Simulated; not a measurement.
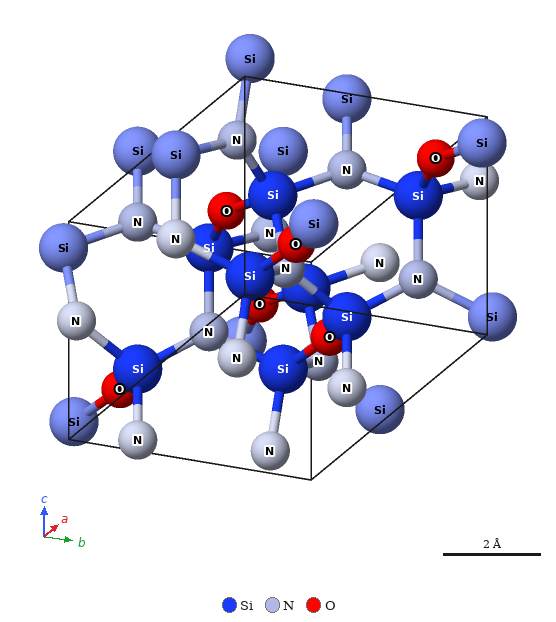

The structure as given in the input (ball-and-stick view of the cell 2 times as large as that of the calculation, set on its symmetry axes, seen at an oblique angle; neighbours outside the cell are drawn fainter).

Field-gradient calculation of Si2N2O

- system: Si2N2O (Cmc2₁, 10 atoms in the cell)
- method: DFT, PBE, plane waves, PAW, no spin polarisation

The structure derives from an entry of the Crystallography Open Database. Figures and captions count atoms from 1; the log counts them from 0 in places.

**The input**
```yaml
crystal:
  lattice:
    - [4.4345, -2.7465, 0.0]
    - [4.4345, 2.7465, 0.0]
    - [0.0, 0.0, 4.849]
  atoms:
    - { symbol: Si, position: [0.0278, 0.3338, 0.269] }
    - { symbol: Si, position: [0.9722, 0.6662, 0.769] }
    - { symbol: Si, position: [0.6662, 0.9722, 0.269] }
    - { symbol: Si, position: [0.3338, 0.0278, 0.769] }
    - { symbol: "N", position: [0.0913, 0.3441, 0.624] }
    - { symbol: "N", position: [0.9087, 0.6559, 0.124] }
    - { symbol: "N", position: [0.6559, 0.9087, 0.624] }
    - { symbol: "N", position: [0.3441, 0.0913, 0.124] }
    - { symbol: O, position: [0.7875, 0.2125, 0.23] }
    - { symbol: O, position: [0.2125, 0.7875, 0.73] }
  symmetry: { detect: false }
kpoints:
  mp_grid: { grid: [7, 7, 6] }
scf:
  occupations: { method: tetrahedron_uncorrected }
  eigensolver: { kind: davidson }
hamiltonian:
  xc: pbe
  pseudopotentials: { kind: paw, frozen_core: stored }
output:
  forces: true
  stress: true
  populations: true
  efg: { quadrupole_moments_barn: { "N": 0.02044, O: -0.02558 } }
  write_density: true
  write_potential: true
  elf: true
  volumetric_format: npy
basis:
  precision: f64
```

Run as:
```bash
dft run input.yaml --threads 4 --pin off --max-ram 8192MiB --backend cpu --events-out ev --progress --plain --runs-dir out
```

**Output**
```
Engine: dft, x86_64-unknown-linux-gnu
Pseudopotentials: kind: paw
Pseudopotential: Si, paw, valence charge 4, recommended cutoff 420 eV (normal), Si.paw
Pseudopotential: N, paw, valence charge 5, recommended cutoff 420 eV (normal), N.paw
Pseudopotential: O, paw, valence charge 6, recommended cutoff 420 eV (normal), O.paw
Functional definition: PBE
  parameter kappa = 0.804
  parameter beta = 0.06672455060314922
  exchange = pbe_x(kappa = kappa, mu = beta*pi^2/3)
  correlation = pbe_c(beta = beta)
davidson cushion auto → on  (no smearing: the cushion is to keep the highest requested band from converging to the state above it; pin scf.eigensolver.cushion to override)
Crystal: 10 atoms, lattice volume = 118.115 Å³
Basis set: ecut = 420 eV, 2291 PW (Γ), exchange–correlation on 72×72×72 points (8 copies of the dense FFT grid, shifted against one another)
Bands: 34, of which v1, the nominal top of the filled ones, is band 24 counted from 1 (23 counted from 0)
Symmetry: 1 space group operations
k-points: 148 of 294 (time reversal used)
Non-local potential: Si, projectors of the file, l = 0: 2, l = 1: 2, l = 2: 2
Non-local potential: N, projectors of the file, l = 0: 2, l = 1: 2, l = 2: 1
Non-local potential: O, projectors of the file, l = 0: 2, l = 1: 2, l = 2: 1
PAW form: soft (Blöchl's): semilocal exchange-correlation on the pseudo side does not see the compensation charge
PAW one-centre angular grid: Si, 110 points (default); XC on 64 Gauss nodes
PAW one-centre angular grid: N, 110 points (default); XC on 64 Gauss nodes
PAW one-centre angular grid: O, 110 points (default); XC on 64 Gauss nodes
Initial density: superposition of atomic densities (neutral atoms: chi_scale 0, normalization atom), corrected by the library's trained network
Initial wavefunctions: pseudopotential atomic-orbital guess
Functional: x = pbe(κ = 0.804, μ = 0.2195149727645171), c = pbe(β = 0.06672455060314922)
SCF iter   1: F=—  HF=-5224.964427 eV  |F-HF|=—  |Δ(HF+E_count)|=         —  Δρ=1.89e-3  dr2=2.13e-3  ethr=1.77e-3  ⟨swp⟩=8.7  Hψ=27629  notcnv=0
preconditioner: auto → Resta (q_TF=auto, 2.348 Å⁻¹)  ε∞=3.5  [insulator: Δε(μ)=5.187 eV  Ē_g=15.078 eV  n_scr=22 (ndim 8)  ℏωp=23.7 eV  f_vac=0.097  ε∞_Penn≈3.5]
SCF iter   2: F=—  HF=-5224.967042 eV  |F-HF|=—  |Δ(HF+E_count)|=   2.61e-3  Δρ=9.99e-4  dr2=4.20e-4  ethr=4.44e-6  ⟨swp⟩=4.9  Hψ=18410  notcnv=0  defer=2
SCF iter   3: F=—  HF=-5224.967592 eV  |F-HF|=—  |Δ(HF+E_count)|=   5.50e-4  Δρ=3.72e-4  dr2=8.41e-5  ethr=8.75e-7  ⟨swp⟩=3.1  Hψ=13274  notcnv=0
iter 4 solved again at ethr=5.60e-9 eV; its pass at ethr=1.75e-7 eV (dr2=2.69e-6 eV) is discarded
SCF iter   4: F=—  HF=-5224.967745 eV  |F-HF|=—  |Δ(HF+E_count)|=   1.53e-4  Δρ=6.21e-5  dr2=2.68e-6  ethr=5.60e-9  ⟨swp⟩=3.5  Hψ=28419  notcnv=0  defer=6
SCF iter   5: F=—  HF=-5224.967750 eV  |F-HF|=—  |Δ(HF+E_count)|=   4.53e-6  Δρ=1.64e-5  dr2=3.07e-7  ethr=5.59e-9  ⟨swp⟩=4.0  Hψ=14715  notcnv=0  defer=1
SCF iter   6: F=-5224.967751 eV  HF=-5224.967751 eV  |F-HF|=2.43e-8  |Δ(HF+E_count)|=   8.27e-7  Δρ=6.26e-6  dr2=4.44e-8  ethr=6.41e-10  ⟨swp⟩=4.8  Hψ=16381  notcnv=0
SCF 1 converged in 6 iterations: F = -5224.967751 eV  dr2 = 4.44e-8
  Residual-converged pass: ⟨swp⟩=6.9  Hψ=23761  notcnv=0  max |occ|·‖R‖ = 9.9e-9 eV (tolerance 1.0e-8 eV)  dr2=4.53e-8  dr2_onsite=2.30e-9  max |Δocc| = 0.0e0
  greatest PAW one-centre occupation: 0.861 electrons in one spin orbital (limit 2), on the O atom at site 9 (counted from 0), in its partial waves of l = 0
```

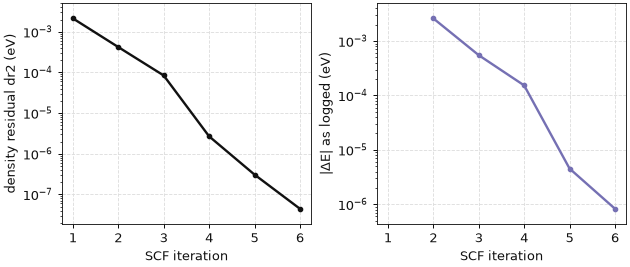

Convergence of the self-consistent field: density residual dr2 and size of the energy change against the SCF iteration. The residual falls at every step.

```
SCF converged after 6 iterations
Free energy (F): -5224.967751 eV
Harris-Foulkes:  -5224.967751 eV  (|F-HF|=2.43e-8)
Internal energy: -5224.967751 eV  (E = F + TS)
E sigma→0 (E₀):  -5224.967751 eV
Fermi energy:    5.449337 eV
--- Per-component energies (eV) ---
  E_band       = -79.495685
  E_kinetic    = 1081.837949
  E_local      = -2260.942286  (includes V_loc(G=0)·N_el)
  E_nonlocal   = 376.227737
  E_hartree    = 790.859697
  E_xc         = -618.643124
  E_vxc        = -694.183926  (∫ρ·V_xc dr)
  E_paw        = -2881.984499  (= ΣΔE_a)
  E_vpaw       = -164.156452  (= ΣTr[D̂ρ^β])
  E_aug_tail   = 0.005551  (compensation charges beyond the density's cutoff)
  E_ewald      = -1712.328775
  E_smearing   = -0.000000  (= −TS)
  E_closure    = -0.000000  (closes the sum)
  Σ components = -5224.967751   (vs F -5224.967751, Δ=0.00e0)
--- Forces (eV/Å), atoms counted from 1 ---
  atom   1  Si    -1.68514492    -0.74436061     1.25863493
  atom   2  Si     1.68514669     0.74436204     1.25863711
  atom   3  Si     1.68514554    -0.74436225     1.25863581
  atom   4  Si    -1.68514626     0.74436053     1.25863603
  atom   5  N     -0.54312633    -0.72235537    -1.17518655
  atom   6  N      0.54312613     0.72235530    -1.17518766
  atom   7  N      0.54312584    -0.72235513    -1.17518684
  atom   8  N     -0.54312644     0.72235467    -1.17518784
  atom   9  O     -0.00000036    -0.02458600    -0.16693007
  atom  10  O      0.00000018     0.02458718    -0.16692929
  max |Σ_I F_I| component: 6.44e-5 eV/Å
--- Stress (GPa, compression-positive) ---
        3.389953      -0.000000       0.000003
       -0.000000      11.357232      -0.000001
        0.000003      -0.000001       4.242003
  P = ⅓ Tr σ = 6.3297 GPa (63.297 kbar)
--- PAW observables at the nuclei: V_zz in 10²¹ V/m², potentials from the cell's mean, atoms counted from 1 ---
  atom   1  Si V_zz =    -2.484213   η = 0.4740   by run symmetry: not_imposed
            electrostatic potential = -1357.401046 V   contact ρ = none
  atom   2  Si V_zz =    -2.484216   η = 0.4740   by run symmetry: not_imposed
            electrostatic potential = -1357.401047 V   contact ρ = none
  atom   3  Si V_zz =    -2.484214   η = 0.4740   by run symmetry: not_imposed
            electrostatic potential = -1357.401047 V   contact ρ = none
  atom   4  Si V_zz =    -2.484214   η = 0.4740   by run symmetry: not_imposed
            electrostatic potential = -1357.401047 V   contact ρ = none
  atom   5  N  V_zz =    -4.877374   η = 0.0620   by run symmetry: not_imposed   C_q = -2.4106 MHz
            electrostatic potential = -513.716204 V   contact ρ = none
  atom   6  N  V_zz =    -4.877376   η = 0.0620   by run symmetry: not_imposed   C_q = -2.4106 MHz
            electrostatic potential = -513.716221 V   contact ρ = none
  atom   7  N  V_zz =    -4.877375   η = 0.0620   by run symmetry: not_imposed   C_q = -2.4106 MHz
            electrostatic potential = -513.716215 V   contact ρ = none
  atom   8  N  V_zz =    -4.877375   η = 0.0620   by run symmetry: not_imposed   C_q = -2.4106 MHz
            electrostatic potential = -513.716211 V   contact ρ = none
  atom   9  O  V_zz =   +10.024130   η = 0.0374   by run symmetry: not_imposed   C_q = -6.2001 MHz
            electrostatic potential = -621.506569 V   contact ρ = none
  atom  10  O  V_zz =   +10.024134   η = 0.0374   by run symmetry: not_imposed   C_q = -6.2001 MHz
            electrostatic potential = -621.506593 V   contact ρ = none
--- Band table (eV; the first three rows and the last of 148) ---
  k-point 0: bands = ["-13.6290", "-13.0363", "-10.8524", "-9.1323", "-9.0987", "-8.9833", "-3.6285", "-3.2370", "-2.8698", "-0.8690", "-0.1152", "-0.0772", "0.3717", "0.9418", "1.4421", "2.3056", "2.8390", "3.2811", "3.4682", "3.6794", "3.9168", "4.3157", "4.5636", "5.4493", "10.6430", "11.8992", "12.1260", "13.0619", "13.4623", "13.9203", "14.2983", "14.3001", "14.3231", "14.9736"]
  k-point 1: bands = ["-13.5815", "-13.0673", "-10.7819", "-9.2051", "-9.1030", "-9.0735", "-3.7681", "-3.4804", "-2.4426", "-0.8828", "-0.1191", "-0.0528", "0.7056", "1.2706", "1.2786", "2.1578", "2.8337", "3.3232", "3.4991", "3.5277", "3.6608", "4.2639", "4.6854", "5.4349", "11.0132", "11.9550", "12.4630", "12.8536", "13.1690", "13.1806", "13.2791", "14.4456", "14.4690", "15.4583"]
  k-point 2: bands = ["-13.4565", "-13.1586", "-10.5640", "-9.6950", "-9.0402", "-9.0228", "-4.0226", "-3.8954", "-1.3688", "-0.7946", "-0.3093", "0.1030", "0.9439", "1.3996", "1.5223", "1.7978", "2.7558", "2.8807", "3.4453", "3.6281", "3.6526", "4.1470", "4.9718", "5.3992", "11.7810", "11.8163", "11.8271", "12.0109", "12.6521", "12.7941", "13.5478", "14.6096", "14.6708", "15.5246"]
  k-point 147: bands = ["-13.3398", "-13.0903", "-10.8764", "-10.1841", "-8.9781", "-8.8102", "-3.2199", "-2.4643", "-1.5668", "-1.0837", "-0.6163", "-0.3151", "0.5133", "1.0151", "1.3643", "2.1269", "2.2839", "2.7617", "3.3025", "3.4889", "3.6343", "4.1591", "4.6791", "4.9606", "11.9963", "12.2783", "12.4549", "13.0178", "13.6253", "13.9512", "14.2650", "14.5726", "14.8710", "15.0579"]
--- Löwdin populations: 10 sites ---
  site symbol       q [e]
     0     Si      2.4412
     1     Si      2.4412
     2     Si      2.4412
     3     Si      2.4412
     4      N      5.9924
     5      N      5.9924
     6      N      5.9924
     7      N      5.9924
     8      O      6.7878
     9      O      6.7878
  spilling = 0.014374 (of n_electrons = 48.000000)
```

**File populations.tsv**
```
# site	symbol	l	j	q
# orbitals = lowdin
# n_electrons = 48.000000
# spilling = 0.014374
0	Si	0_3S	-	0.762441
0	Si	1_3P	-	1.678796
1	Si	0_3S	-	0.762441
1	Si	1_3P	-	1.678796
2	Si	0_3S	-	0.762441
2	Si	1_3P	-	1.678796
3	Si	0_3S	-	0.762441
3	Si	1_3P	-	1.678796
4	N	0_2S	-	1.360125
4	N	1_2P	-	4.632271
5	N	0_2S	-	1.360125
5	N	1_2P	-	4.632271
6	N	0_2S	-	1.360125
6	N	1_2P	-	4.632271
7	N	0_2S	-	1.360125
7	N	1_2P	-	4.632271
8	O	0_2S	-	1.613821
8	O	1_2P	-	5.173937
9	O	0_2S	-	1.613821
9	O	1_2P	-	5.173937
```

**File rho_z.tsv**
```
# z_ang	rho[e/angstrom^3]
# format = dft-planar-average/11
# lattice	4.434500000	-2.746500000	0.000000000
# lattice	4.434500000	2.746500000	0.000000000
# lattice	0.000000000	0.000000000	4.849000000
# sites	10
# site	14	1.603515200	0.840429000	1.304381000
# site	14	7.265484800	-0.840429000	3.728881000
# site	14	7.265484800	0.840429000	1.304381000
# site	14	1.603515200	-0.840429000	3.728881000
# site	7	1.930781300	0.694315200	3.025776000
# site	7	6.938218700	-0.694315200	0.601276000
# site	7	6.938218700	0.694315200	3.025776000
# site	7	1.930781300	-0.694315200	0.601276000
# site	8	4.434500000	-1.579237500	1.115270000
# site	8	4.434500000	1.579237500	3.539770000
0.000000	2.466746e-1
0.134694	3.184714e-1
0.269389	4.087998e-1
0.404083	5.023610e-1
0.538778	5.894491e-1
0.673472	6.641589e-1
0.808167	7.084513e-1
0.942861	7.022631e-1
1.077556	6.462844e-1
1.212250	5.585993e-1
1.346944	4.541863e-1
1.481639	3.470666e-1
1.616333	2.579738e-1
1.751028	2.006475e-1
1.885722	1.724085e-1
2.020417	1.645582e-1
2.155111	1.732132e-1
2.289806	1.993148e-1
2.424500	2.466746e-1
2.559194	3.184714e-1
2.693889	4.087998e-1
2.828583	5.023610e-1
2.963278	5.894491e-1
3.097972	6.641590e-1
3.232667	7.084513e-1
3.367361	7.022631e-1
3.502056	6.462843e-1
3.636750	5.585993e-1
3.771444	4.541862e-1
3.906139	3.470665e-1
4.040833	2.579738e-1
4.175528	2.006475e-1
4.310222	1.724085e-1
4.444917	1.645582e-1
4.579611	1.732132e-1
4.714306	1.993148e-1
```

**File v_z.tsv**
```
# z_ang	v_es[eV]	v_tot[eV]
# format = dft-planar-average/11
# xc	pbe
# density_cutoff_ev	1680
# datasets	Si=:simpson_from_first_knot:soft	N=:simpson_from_first_knot:soft	O=:simpson_from_first_knot:soft
# lattice	4.434500000	-2.746500000	0.000000000
# lattice	4.434500000	2.746500000	0.000000000
# lattice	0.000000000	0.000000000	4.849000000
# sites	10
# site	14	1.603515200	0.840429000	1.304381000
# site	14	7.265484800	-0.840429000	3.728881000
# site	14	7.265484800	0.840429000	1.304381000
# site	14	1.603515200	-0.840429000	3.728881000
# site	7	1.930781300	0.694315200	3.025776000
# site	7	6.938218700	-0.694315200	0.601276000
# site	7	6.938218700	0.694315200	3.025776000
# site	7	1.930781300	-0.694315200	0.601276000
# site	8	4.434500000	-1.579237500	1.115270000
# site	8	4.434500000	1.579237500	3.539770000
0.000000	7.728869e0	-5.891921e-1
0.134694	6.575628e0	-2.323001e0
0.269389	4.902719e0	-4.634785e0
0.404083	3.035947e0	-7.134822e0
0.538778	9.663573e-1	-9.769324e0
0.673472	-1.095734e0	-1.231130e1
0.808167	-2.695246e0	-1.431959e1
0.942861	-3.621802e0	-1.547787e1
1.077556	-3.848346e0	-1.564699e1
1.212250	-3.493514e0	-1.493808e1
1.346944	-2.741694e0	-1.360427e1
1.481639	-1.591133e0	-1.170000e1
1.616333	1.427572e-1	-9.101739e0
1.751028	2.316484e0	-6.087114e0
1.885722	4.437380e0	-3.415847e0
2.020417	6.221307e0	-1.466358e0
2.155111	7.477946e0	-2.252532e-1
2.289806	8.033138e0	1.411284e-1
2.424500	7.728870e0	-5.891917e-1
2.559194	6.575629e0	-2.323000e0
2.693889	4.902719e0	-4.634784e0
2.828583	3.035947e0	-7.134822e0
2.963278	9.663575e-1	-9.769323e0
3.097972	-1.095734e0	-1.231130e1
3.232667	-2.695246e0	-1.431959e1
3.367361	-3.621802e0	-1.547787e1
3.502056	-3.848347e0	-1.564699e1
3.636750	-3.493515e0	-1.493808e1
3.771444	-2.741695e0	-1.360427e1
3.906139	-1.591134e0	-1.170000e1
4.040833	1.427567e-1	-9.101739e0
4.175528	2.316484e0	-6.087114e0
4.310222	4.437379e0	-3.415847e0
4.444917	6.221306e0	-1.466359e0
4.579611	7.477946e0	-2.252536e-1
4.714306	8.033138e0	1.411280e-1
```

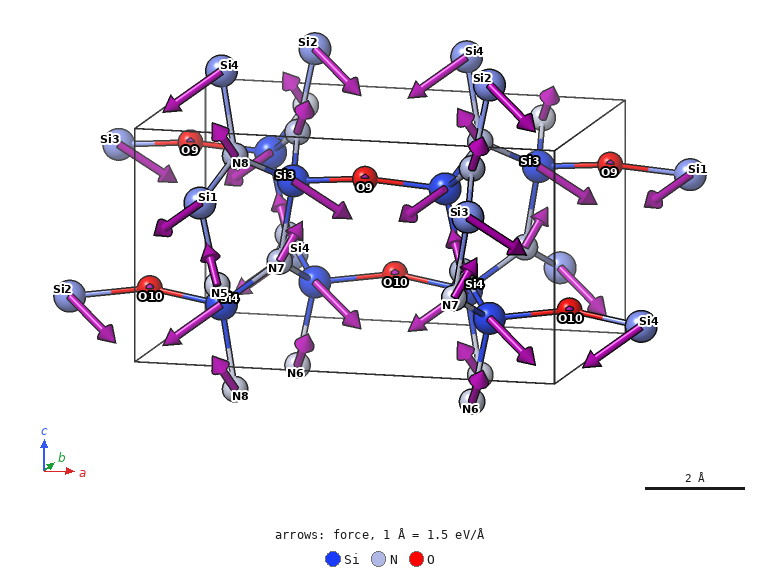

Forces on the atoms as pink arrows (ball-and-stick view of the cell 2 times as large as that of the calculation, set on its symmetry axes, seen slightly off an axis; neighbours outside the cell are drawn fainter; atoms are numbered from 1 in the order of the input). The largest act on all 4 Si atoms (2.23 eV/Å); all 4 N atoms (1.48 eV/Å). The geometry is not a stationary point of this energy.

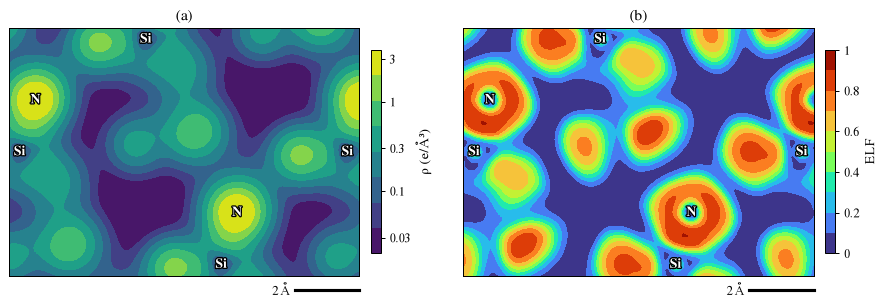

(a) valence charge density (pseudo); (b) ELF on the (111) plane of the conventional cell. Atoms in the plane: Si and N. Away from the nuclei the density in this plane falls to 0.006 e/Å³ at its lowest. The fields are those of the smooth PAW valence density.

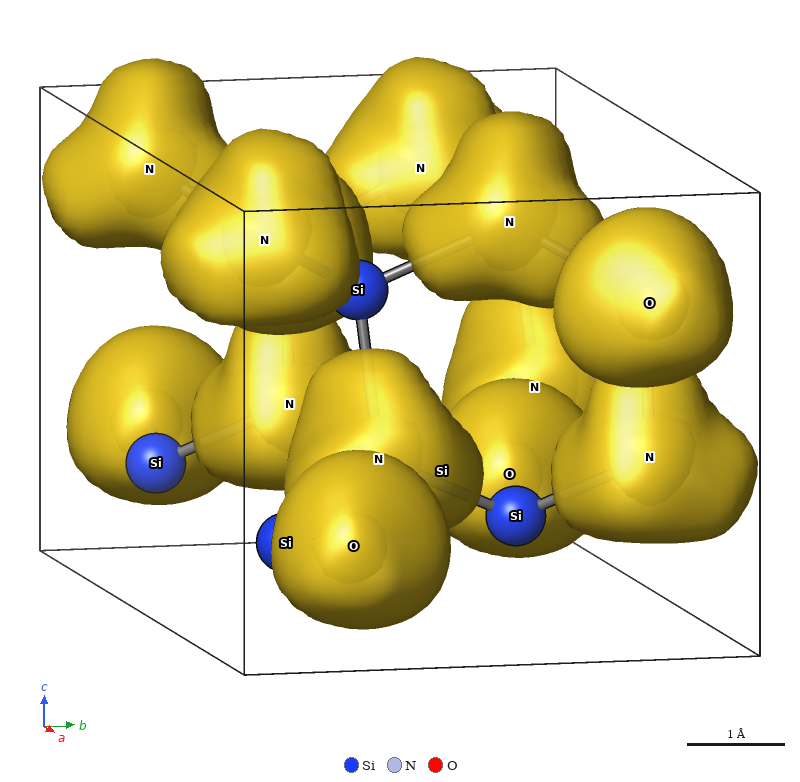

Isosurface of the ELF at 0.7 (yellow), seen slightly off an axis. Only the valence region is drawn (cores and ρ < 0.01 e/Å³ removed). Sticks mark near contacts. The outline is the cell set on symmetry axes. Values along the shortest contacts: Si–O (1.65 Å): the ELF peaks at about 0.85 between the atoms (a polar covalent bond).

**Results in brief**

```json
{"quantity": "outcome", "value": "converged"}
{"quantity": "space group (tolerance 0.01 Å)", "value": "Cmc2₁ (36)"}
{"quantity": "electrons treated", "value": "48"}
{"quantity": "free energy", "value": "−5224.9678 eV"}
{"quantity": "Fermi energy", "value": "5.449 eV"}
{"quantity": "gap on the k-point mesh", "value": "5.19 eV"}
{"quantity": "pressure", "value": "6.33 GPa"}
{"quantity": "field gradient V_zz (10²¹ V/m²)", "value": "Si −2.48, Si −2.48, Si −2.48, Si −2.48, N −4.88, N −4.88, N −4.88, N −4.88 (the first 8 of 10 sites)"}
{"quantity": "largest force (length of the vector), held atoms and coordinates included", "value": "2.231 eV/Å"}
{"quantity": "hardware", "value": "4 threads of Intel Xeon (Granite Rapids), 64 GiB of memory available, shared host"}
{"quantity": "wall time", "value": "12 s (CPU time 45 s)"}
{"quantity": "peak memory", "value": "0.63 GiB"}
```

**Notes**

Settings chosen away from the usual ones: crystal.symmetry = {"detect": false}, scf.occupations.width = null, scf.occupations.method = "tetrahedron_uncorrected", scf.eigensolver.kind = "davidson", basis.precision = "f64".
